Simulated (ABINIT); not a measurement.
Run report: CoSi2, single-point calculation

- system: CoSi2 (Fm-3m, 3 atoms in the cell)
- method: Kohn-Sham DFT of a periodic cell, PBE, JTH PAW PBE v2.0, spin-polarised (ABINIT 10.8.3)

The structure derives from an entry of the Crystallography Open Database.

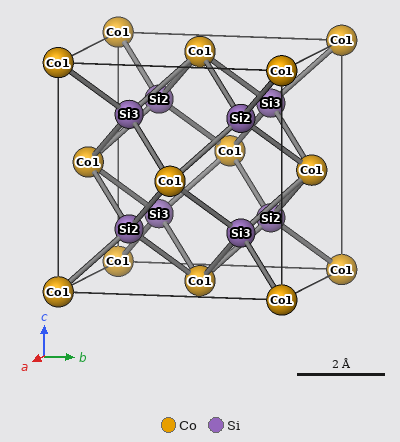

Fig. 1: The input geometry (ball-and-stick view of the cell 4 times as large as that of the calculation, set on its symmetry axes, seen slightly off an axis; atoms are numbered from 1 in the order of the input). An atom can appear more than once, as a periodic image.

### Key numbers

```csv
quantity,value
outcome,converged
space group (tolerance 0.01 Å),Fm-3m (225)
electrons treated,25
free energy,−4202.3041 eV
Fermi energy,10.601 eV
gap on the k-point mesh,none (metallic)
net moment of the cell,0.00 μB
pressure,0.50 GPa
largest force (length of the vector),under 0.001 eV/Å
hardware,"1 thread of Arm Neoverse V1, 24 GiB of memory available, shared host"
wall time,5.9 min
peak memory,0.19 GiB
```

### The input
```
# Pseudopotentials
pp_dirpath "./"
pseudos "Co.GGA_PBE-JTH.xml, Si.GGA_PBE-JTH.xml"

# Structure
acell 3.78726392 3.78726392 3.78726392 Angstrom
rprim
     0.0000000000     0.7071067812     0.7071067812
     0.7071067812     0.0000000000     0.7071067812
     0.7071067812     0.7071067812     0.0000000000
ntypat 2
znucl 27 14
natom 3
typat 1 2 2
xred
     0.0000000000     0.0000000000     0.0000000000
     0.7500000000     0.7500000000     0.7500000000
     0.2500000000     0.2500000000     0.2500000000

# Plane-wave basis
ecut 26.0
pawecutdg 48.0
pawxcdev 0

# k points
kptopt 1
ngkpt 9 9 9
nshiftk 1
shiftk 0.0 0.0 0.0

# Exchange and correlation
ixc 11

# Bands and occupations
nband 17
occopt 4
tsmear 0.1 eV

# Spin
nsppol 2
spinat
     0.0000000000     0.0000000000     2.0000000000
     0.0000000000     0.0000000000     0.0000000000
     0.0000000000     0.0000000000     0.0000000000

# SCF cycle
nstep 100
tolvrs 1.0e-10

# Output
iomode 3
prtwf 0
prtden 0
prteig 0
prtebands 0
enunit 1
```

Command:
```bash
abinit run.abi > log 2>&1
```

### Output
```
.Version 10.8.3 of ABINIT
 Symmetries : space group Fm -3 m (#225); Bravais cF (face-center cubic)
================================================================================
 Values of the parameters that define the memory need of the present run
     intxc =       0    ionmov =       0      iscf =      17    lmnmax =      18
     lnmax =       6     mgfft =      36  mpssoang =       3    mqgrid =    3001
     natom =       3  nloc_mem =       2    nspden =       2   nspinor =       1
    nsppol =       2      nsym =      48    n1xccc =       1    ntypat =       2
    occopt =       4   xclevel =       2
       mpw =        1655          nfft =       46656          nkpt =          35
 PAW method is used; the additional fine FFT grid is defined by:
   mgfftf=        48    nfftf =    110592
================================================================================
================================================================================

--------------------------------------------------------------------------------
------------- Echo of variables that govern the present computation ------------
--------------------------------------------------------------------------------
 -outvars: echo values of preprocessed input variables --------
            acell      7.1568915753E+00  7.1568915753E+00  7.1568915753E+00 Bohr
              amu      5.89332000E+01  2.80855000E+01
             ecut      2.60000000E+01 Hartree
           enunit           1
              ixc          11
         kptrlatt        9    0    0      0    9    0      0    0    9
          kptrlen      6.44120242E+01
            natom           3
            nband          17
            ngfft          36      36      36
          ngfftdg          48      48      48
             nkpt          35
           nspden           2
           nsppol           2
            nstep         100
             nsym          48
           ntypat           2
           occopt           4
        pawecutdg      4.80000000E+01 Hartree
         pawxcdev           0
           prtden           0
        prtebands           0
           prteig           0
            prtwf           0
            rprim      0.0000000000E+00  7.0710678120E-01  7.0710678120E-01
                       7.0710678120E-01  0.0000000000E+00  7.0710678120E-01
                       7.0710678120E-01  7.0710678120E-01  0.0000000000E+00
          spgroup         225
           spinat      0.0000000000E+00  0.0000000000E+00  2.0000000000E+00
                       0.0000000000E+00  0.0000000000E+00  0.0000000000E+00
                       0.0000000000E+00  0.0000000000E+00  0.0000000000E+00
           tolvrs      1.00000000E-10
           tsmear      3.67493222E-03 Hartree
            typat      1  2  2
           useylm           1
           xangst      0.0000000000E+00  0.0000000000E+00  0.0000000000E+00
                       4.0170000000E+00  4.0170000000E+00  4.0170000000E+00
                       1.3390000000E+00  1.3390000000E+00  1.3390000000E+00
            xcart      0.0000000000E+00  0.0000000000E+00  0.0000000000E+00
                       7.5910298478E+00  7.5910298478E+00  7.5910298478E+00
                       2.5303432826E+00  2.5303432826E+00  2.5303432826E+00
             xred      0.0000000000E+00  0.0000000000E+00  0.0000000000E+00
                       7.5000000000E-01  7.5000000000E-01  7.5000000000E-01
                       2.5000000000E-01  2.5000000000E-01  2.5000000000E-01
            znucl       27.00000   14.00000

================================================================================

 chkinp: Checking input parameters for consistency.

================================================================================
== DATASET  1 ==================================================================

--- !DatasetInfo
iteration_state: {dtset: 1, }
dimensions: {natom: 3, nkpt: 35, mband: 17, nsppol: 2, nspinor: 1, nspden: 2, mpw: 1655, }
cutoff_energies: {ecut:  26.0, pawecutdg:  48.0, }
electrons: {nelect:   2.50000000E+01, charge:   0.00000000E+00, occopt:   4.00000000E+00, tsmear:   3.67493222E-03, }
meta: {optdriver: 0, ionmov: 0, optcell: 0, iscf: 17, paral_kgb: 0, }
...

 Exchange-correlation functional for the present dataset will be:
  GGA: Perdew-Burke-Ernzerhof functional - ixc=11
  J.P.Perdew, K.Burke, M.Ernzerhof, PRL 77, 3865 (1996)

 Real(R)+Recip(G) space primitive vectors, cartesian coordinates (Bohr,Bohr^-1):
 R(1)=  0.0000000  5.0606866  5.0606866  G(1)= -0.0988008  0.0988008  0.0988008
 R(2)=  5.0606866  0.0000000  5.0606866  G(2)=  0.0988008 -0.0988008  0.0988008
 R(3)=  5.0606866  5.0606866  0.0000000  G(3)=  0.0988008  0.0988008 -0.0988008
 Unit cell volume ucvol=  2.5921392E+02 bohr^3
 Angles (23,13,12)=  6.00000000E+01  6.00000000E+01  6.00000000E+01 degrees

 Coarse grid specifications (used for wave-functions):

 getcut: wavevector=  0.0000  0.0000  0.0000  ngfft=  36  36  36
         ecut(hartree)=     26.000   => boxcut(ratio)=   2.19142

 Fine grid specifications (used for densities):

 getcut: wavevector=  0.0000  0.0000  0.0000  ngfft=  48  48  48
         ecut(hartree)=     48.000   => boxcut(ratio)=   2.15046

--- Pseudopotential description ------------------------------------------------
- pspini: atom type   1  psp file is ./Co.GGA_PBE-JTH.xml
 Pseudopotential format is: paw10
 basis_size (lnmax)=  6 (lmn_size= 18), orbitals=   0   0   1   1   2   2
 Spheres core radius: rc_sph= 2.10903434
 Shapefunction is SIN type: shapef(r)=[sin(pi*r/rshp)/(pi*r/rshp)]**2
 Radius for shape functions =  1.60384542
 Compensation charge density is not taken into account in XC energy/potential

- pspini: atom type   2  psp file is ./Si.GGA_PBE-JTH.xml
 Pseudopotential format is: paw10
 basis_size (lnmax)=  4 (lmn_size=  8), orbitals=   0   0   1   1
 Spheres core radius: rc_sph= 1.90944987
 Shapefunction is BESSEL type: shapef(r,l)=aa(1,l)*jl(q(1,l)*r)+aa(2,l)*jl(q(2,l)*r)
 Radius for shape functions =  1.60149249
 Compensation charge density is not taken into account in XC energy/potential

   6.14627031E+02                                ecore*ucvol(ha*bohr**3)
--------------------------------------------------------------------------------

================================================================================

--- !BeginCycle
iteration_state: {dtset: 1, }
solver: {iscf: 17, nstep: 100, nline: 4, wfoptalg: 10, }
tolerances: {tolvrs: 1.00E-10, }
...

     iter   Etot(hartree)      deltaE(h)  residm     nres2   difmagsph maxmagsph
 ETOT  1  -151.34064761025    -1.513E+02 1.267E+01 1.932E+02 6.787E-01 6.787E-01
 ETOT  2  -155.02751472018    -3.687E+00 2.425E-01 6.452E+02 6.093E-01 6.943E-02
 ETOT  3  -154.41433616800     6.132E-01 4.280E-01 1.421E+01 2.206E-01 2.900E-01
 ETOT  4  -154.42401009302    -9.674E-03 9.460E-02 2.571E+01 4.614E-03 2.892E-01
 ETOT  5  -154.43146397372    -7.454E-03 3.872E-02 2.106E+01 1.893E-01 9.989E-02
 ETOT  6  -154.43618885764    -4.725E-03 3.010E-02 2.506E+01 8.936E-03 1.016E-01
 ETOT  7  -154.42441079849     1.178E-02 1.188E-02 4.592E-01 7.231E-02 2.934E-02
 ETOT  8  -154.42971983863    -5.309E-03 2.986E-02 1.942E+00 1.999E-02 9.353E-03
 ETOT  9  -154.43129400172    -1.574E-03 4.917E-03 1.050E+00 6.798E-03 1.615E-02
 ETOT 10  -154.43251520685    -1.221E-03 5.564E-03 2.448E+00 9.218E-03 6.933E-03
 ETOT 11  -154.43121391650     1.301E-03 4.895E-03 1.351E-01 1.381E-02 2.074E-02
 ETOT 12  -154.43153170074    -3.178E-04 2.247E-03 4.554E-01 2.362E-03 2.311E-02
 ETOT 13  -154.43175562639    -2.239E-04 3.513E-03 3.536E-01 1.436E-04 2.318E-02
 ETOT 14  -154.43176357929    -7.953E-06 4.388E-03 1.579E-01 5.355E-03 1.782E-02
 ETOT 15  -154.43190326352    -1.397E-04 8.630E-04 2.053E-01 5.989E-03 1.184E-02
 ETOT 16  -154.43194824832    -4.498E-05 5.178E-04 2.290E-01 2.259E-03 1.409E-02
 ETOT 17  -154.43176507982     1.832E-04 3.856E-04 3.231E-03 1.277E-02 1.327E-03
 ETOT 18  -154.43179308679    -2.801E-05 2.699E-04 8.062E-04 1.636E-03 3.089E-04
 ETOT 19  -154.43180842504    -1.534E-05 1.665E-04 3.675E-04 5.308E-04 8.398E-04
 ETOT 20  -154.43181375938    -5.334E-06 1.564E-04 3.081E-04 4.489E-04 1.289E-03
 ETOT 21  -154.43181741478    -3.655E-06 1.340E-04 2.065E-04 2.127E-04 1.501E-03
 ETOT 22  -154.43181987320    -2.458E-06 1.070E-04 2.276E-04 1.265E-04 1.628E-03
 ETOT 23  -154.43182139315    -1.520E-06 9.038E-05 1.379E-04 3.339E-04 1.294E-03
 ETOT 24  -154.43182298338    -1.590E-06 7.350E-05 1.080E-04 8.028E-04 4.913E-04
 ETOT 25  -154.43182340901    -4.256E-07 5.615E-05 1.663E-05 4.500E-04 4.129E-05
 ETOT 26  -154.43182402374    -6.147E-07 5.179E-05 4.525E-06 6.890E-05 1.102E-04
 ETOT 27  -154.43182447730    -4.536E-07 3.919E-05 3.309E-06 1.901E-04 7.991E-05
 ETOT 28  -154.43182481326    -3.360E-07 3.876E-05 2.053E-06 1.115E-04 3.156E-05
 ETOT 29  -154.43182507033    -2.571E-07 2.915E-05 3.474E-07 4.173E-05 1.017E-05
 ETOT 30  -154.43182526936    -1.990E-07 2.985E-05 4.210E-08 1.251E-05 4.269E-06
 ETOT 31  -154.43182542140    -1.520E-07 2.326E-05 2.516E-07 1.027E-05 7.925E-06
 ETOT 32  -154.43182553899    -1.176E-07 2.361E-05 3.596E-08 1.363E-05 5.704E-06
 ETOT 33  -154.43182563088    -9.189E-08 1.967E-05 6.606E-08 4.668E-06 1.037E-06
 ETOT 34  -154.43182570276    -7.189E-08 1.958E-05 5.051E-09 4.068E-06 5.105E-06
 ETOT 35  -154.43182575922    -5.645E-08 1.754E-05 5.642E-08 2.294E-06 2.811E-06
 ETOT 36  -154.43182580367    -4.445E-08 1.685E-05 8.303E-10 2.612E-06 5.423E-06
 ETOT 37  -154.43182583875    -3.508E-08 1.629E-05 4.062E-08 1.518E-06 3.905E-06
 ETOT 38  -154.43182586648    -2.773E-08 1.528E-05 8.570E-10 1.028E-06 4.933E-06
 ETOT 39  -154.43182588843    -2.195E-08 1.557E-05 3.120E-08 4.975E-07 4.435E-06
 ETOT 40  -154.43182590583    -1.740E-08 1.471E-05 4.762E-09 1.757E-07 4.260E-06
 ETOT 41  -154.43182591964    -1.381E-08 1.514E-05 4.764E-08 2.154E-07 4.044E-06
 ETOT 42  -154.43182593061    -1.097E-08 1.436E-05 1.416E-08 6.763E-07 4.721E-06
 ETOT 43  -154.43182593936    -8.746E-09 1.488E-05 5.983E-08 9.716E-07 3.749E-06
 ETOT 44  -154.43182594632    -6.958E-09 1.412E-05 3.182E-08 4.961E-07 4.245E-06
 ETOT 45  -154.43182595186    -5.542E-09 1.470E-05 6.355E-08 1.845E-06 2.401E-06
 ETOT 46  -154.43182595627    -4.407E-09 1.394E-05 3.704E-08 1.779E-06 4.180E-06
 ETOT 47  -154.43182595974    -3.472E-09 1.454E-05 7.785E-09 1.485E-06 2.694E-06
 ETOT 48  -154.43182596256    -2.824E-09 1.375E-05 1.727E-08 3.027E-07 2.997E-06
 ETOT 49  -154.43182596480    -2.239E-09 1.437E-05 1.340E-08 1.039E-06 1.958E-06
 ETOT 50  -154.43182596661    -1.811E-09 1.359E-05 3.090E-08 1.539E-06 4.195E-07
 ETOT 51  -154.43182596804    -1.424E-09 1.415E-05 1.760E-08 3.013E-07 7.208E-07
 ETOT 52  -154.43182596918    -1.138E-09 1.335E-05 4.938E-09 5.154E-07 2.054E-07
 ETOT 53  -154.43182597010    -9.188E-10 1.391E-05 3.038E-10 2.212E-08 1.833E-07
 ETOT 54  -154.43182597083    -7.388E-10 1.307E-05 7.786E-10 5.146E-08 1.318E-07
 ETOT 55  -154.43182597142    -5.901E-10 1.362E-05 1.942E-10 6.277E-08 6.908E-08
 ETOT 56  -154.43182597190    -4.754E-10 1.276E-05 3.916E-10 1.971E-08 6.970E-08
 ETOT 57  -154.43182597228    -3.798E-10 1.329E-05 1.619E-10 2.659E-07 2.165E-07
 ETOT 58  -154.43182597259    -3.083E-10 1.240E-05 8.167E-11 3.166E-07 1.001E-07

 At SCF step   58       nres2   =  8.17E-11 < tolvrs=  1.00E-10 =>converged.

 Cartesian components of stress tensor (hartree/bohr^3)
  sigma(1 1)= -1.71104609E-05  sigma(3 2)=  0.00000000E+00
  sigma(2 2)= -1.71104609E-05  sigma(3 1)=  0.00000000E+00
  sigma(3 3)= -1.71104609E-05  sigma(2 1)=  0.00000000E+00

--- !ResultsGS
iteration_state: {dtset: 1, }
comment   : Summary of ground state results
lattice_vectors:
- [  0.0000000,   5.0606866,   5.0606866, ]
- [  5.0606866,   0.0000000,   5.0606866, ]
- [  5.0606866,   5.0606866,   0.0000000, ]
lattice_lengths: [   7.15689,    7.15689,    7.15689, ]
lattice_angles: [ 60.000,  60.000,  60.000, ] # degrees, (23, 13, 12)
lattice_volume:   2.5921392E+02
convergence: {deltae: -3.083E-10, res2:  8.167E-11, residm:  1.240E-05, diffor: null, }
etotal    :  -1.54431826E+02
entropy   :   0.00000000E+00
fermie    :   3.89592148E-01
cartesian_stress_tensor: # hartree/bohr^3
- [ -1.71104609E-05,   0.00000000E+00,   0.00000000E+00, ]
- [  0.00000000E+00,  -1.71104609E-05,   0.00000000E+00, ]
- [  0.00000000E+00,   0.00000000E+00,  -1.71104609E-05, ]
pressure_GPa:   5.0341E-01
xred      :
- [  0.0000E+00,   0.0000E+00,   0.0000E+00, Co]
- [  7.5000E-01,   7.5000E-01,   7.5000E-01, Si]
- [  2.5000E-01,   2.5000E-01,   2.5000E-01, Si]
cartesian_forces: # hartree/bohr
- [ -0.00000000E+00,  -0.00000000E+00,  -0.00000000E+00, ]
- [  6.23520856E-31,  -6.23520856E-31,  -0.00000000E+00, ]
- [ -6.23520856E-31,   6.23520856E-31,  -0.00000000E+00, ]
force_length_stats: {min:   0.00000000E+00, max:   8.81791651E-31, mean:   5.87861101E-31, }
...

 Integrated electronic and magnetization densities in atomic spheres:
 ------------------------------------------------------------------------------------------------------------
 Radius=ratsph(iatom), smearing ratsm=  0.0000. Diff(up-dn)=approximate z local magnetic moment.
    Atom    Radius    up_density   dn_density  Total(up+dn)  Diff(up-dn)
    1 Co   2.10903     7.949789     7.949789     15.899578    -0.000000
    2 Si   1.90945     0.766875     0.766875      1.533750    -0.000000
    3 Si   1.90945     0.766875     0.766875      1.533750    -0.000000
 ------------------------------------------------------------------------------------------------------------
  Sum:                 9.483539     9.483539     18.967077    -0.000000
 Total magnetization (from the atomic spheres):               -0.000000
 Total magnetization (exact up - dn):                         -0.000000

================================================================================

 ----iterations are completed or convergence reached----

 Mean square residual over all n,k,spin=   19.290E-09; max=  12.404E-06
 reduced coordinates (array xred) for    3 atoms
       0.000000000000      0.000000000000      0.000000000000
       0.750000000000      0.750000000000      0.750000000000
       0.250000000000      0.250000000000      0.250000000000
 rms dE/dt=  2.1036E-30; max dE/dt=  3.1554E-30; dE/dt below (all hartree)
    1       0.000000000000      0.000000000000      0.000000000000
    2       0.000000000000     -0.000000000000      0.000000000000
    3      -0.000000000000      0.000000000000      0.000000000000

 cartesian coordinates (angstrom) at end:
    1      0.00000000000000     0.00000000000000     0.00000000000000
    2      4.01700000003914     4.01700000003914     4.01700000003914
    3      1.33900000001305     1.33900000001305     1.33900000001305

 cartesian forces (hartree/bohr) at end:
    1     -0.00000000000000    -0.00000000000000    -0.00000000000000
    2      0.00000000000000    -0.00000000000000    -0.00000000000000
    3     -0.00000000000000     0.00000000000000    -0.00000000000000
 frms,max,avg= 4.1568057E-31 6.2352086E-31   0.000E+00  0.000E+00  0.000E+00 h/b

 cartesian forces (eV/Angstrom) at end:
    1     -0.00000000000000    -0.00000000000000    -0.00000000000000
    2      0.00000000000000    -0.00000000000000    -0.00000000000000
    3     -0.00000000000000     0.00000000000000    -0.00000000000000
 frms,max,avg= 2.1375154E-29 3.2062732E-29   0.000E+00  0.000E+00  0.000E+00 e/A
 length scales=  7.156891575332  7.156891575332  7.156891575332 bohr
              =  3.787263920000  3.787263920000  3.787263920000 angstroms
 Fermi (or HOMO) energy (eV) =  10.60134   Average Vxc (eV)= -11.64629
 Eigenvalues (   eV  ) for nkpt=  35  k points, SPIN UP:
 kpt#   1, nband= 17, wtk=  0.00137, kpt=  0.0000  0.0000  0.0000 (reduced coord)
 -84.12075  -47.43357  -47.43357  -47.43357   -2.51430    6.55582    6.55582    6.55582
   8.75038    8.75038   11.36162   14.06319   14.06319   14.06319   14.12303   14.12303
  14.12303
 prteigrs : prtvol=0 or 1, do not print more k-points.

 Eigenvalues (   eV  ) for nkpt=  35  k points, SPIN DOWN:
 kpt#   1, nband= 17, wtk=  0.00137, kpt=  0.0000  0.0000  0.0000 (reduced coord)
 -84.12075  -47.43357  -47.43357  -47.43357   -2.51430    6.55582    6.55582    6.55582
   8.75038    8.75038   11.36162   14.06319   14.06319   14.06319   14.12303   14.12303
  14.12303
 prteigrs : prtvol=0 or 1, do not print more k-points.

--- !EnergyTerms
iteration_state     : {dtset: 1, }
comment             : Components of total free energy in Hartree
kinetic             :  1.52206834574170E+01
hartree             :  5.59103707585611E+01
xc                  : -8.09636347846769E+00
Ewald energy        : -8.52028049812036E+01
psp_core            :  2.37111894562413E+00
local_psp           : -1.63700709058259E+02
PAW spherical_terms :  2.90658632587477E+01
internal            : -1.54431841097580E+02
'-kT*entropy'       :  1.65945589671003E-05
total_energy        : -1.54431824503021E+02
total_energy_eV     : -4.20230402522327E+03
...

--- !EnergyTermsDC
iteration_state     : {dtset: 1, }
comment             : '"Double-counting" decomposition of free energy'
band_energy         : -1.25063986981775E+01
Ewald energy        : -8.52028049812036E+01
psp_core            :  2.37111894562413E+00
xc_dc               : -5.62637506000809E+01
PAW spherical_terms : -2.83000723330835E+00
internal            : -1.54431842567146E+02
'-kT*entropy'       :  1.65945589671003E-05
total_energy_dc     : -1.54431825972587E+02
total_energy_dc_eV  : -4.20230406521219E+03
...

--- !EnergyTermsWithPAWCore
iteration_state     : {dtset: 1, }
comment             : 'Components of total free energy, including PAW core contributions'
Total energy        : -1.97357144042915E+03
Total energy DC     : -1.97357144189871E+03
Total energy (eV)   : -5.37036147495546E+04
Total energy DC (eV): -5.37036147895436E+04
...

 Cartesian components of stress tensor (hartree/bohr^3)
  sigma(1 1)= -1.71104609E-05  sigma(3 2)=  0.00000000E+00
  sigma(2 2)= -1.71104609E-05  sigma(3 1)=  0.00000000E+00
  sigma(3 3)= -1.71104609E-05  sigma(2 1)=  0.00000000E+00

-Cartesian components of stress tensor (GPa)         [Pressure=  5.0341E-01 GPa]
- sigma(1 1)= -5.03407140E-01  sigma(3 2)=  0.00000000E+00
- sigma(2 2)= -5.03407140E-01  sigma(3 1)=  0.00000000E+00
- sigma(3 3)= -5.03407140E-01  sigma(2 1)=  0.00000000E+00

== END DATASET(S) ==============================================================
================================================================================

 -outvars: echo values of variables after computation  --------
            acell      7.1568915753E+00  7.1568915753E+00  7.1568915753E+00 Bohr
           etotal     -1.5443182597E+02
            fcart     -0.0000000000E+00 -0.0000000000E+00 -0.0000000000E+00
                       6.2352085635E-31 -6.2352085635E-31 -0.0000000000E+00
                      -6.2352085635E-31  6.2352085635E-31 -0.0000000000E+00
            rprim      0.0000000000E+00  7.0710678120E-01  7.0710678120E-01
                       7.0710678120E-01  0.0000000000E+00  7.0710678120E-01
                       7.0710678120E-01  7.0710678120E-01  0.0000000000E+00
           strten     -1.7110460909E-05 -1.7110460909E-05 -1.7110460909E-05
                       0.0000000000E+00  0.0000000000E+00  0.0000000000E+00
           xangst      0.0000000000E+00  0.0000000000E+00  0.0000000000E+00
                       4.0170000000E+00  4.0170000000E+00  4.0170000000E+00
                       1.3390000000E+00  1.3390000000E+00  1.3390000000E+00
             xred      0.0000000000E+00  0.0000000000E+00  0.0000000000E+00
                       7.5000000000E-01  7.5000000000E-01  7.5000000000E-01
                       2.5000000000E-01  2.5000000000E-01  2.5000000000E-01
 Calculation completed.
```
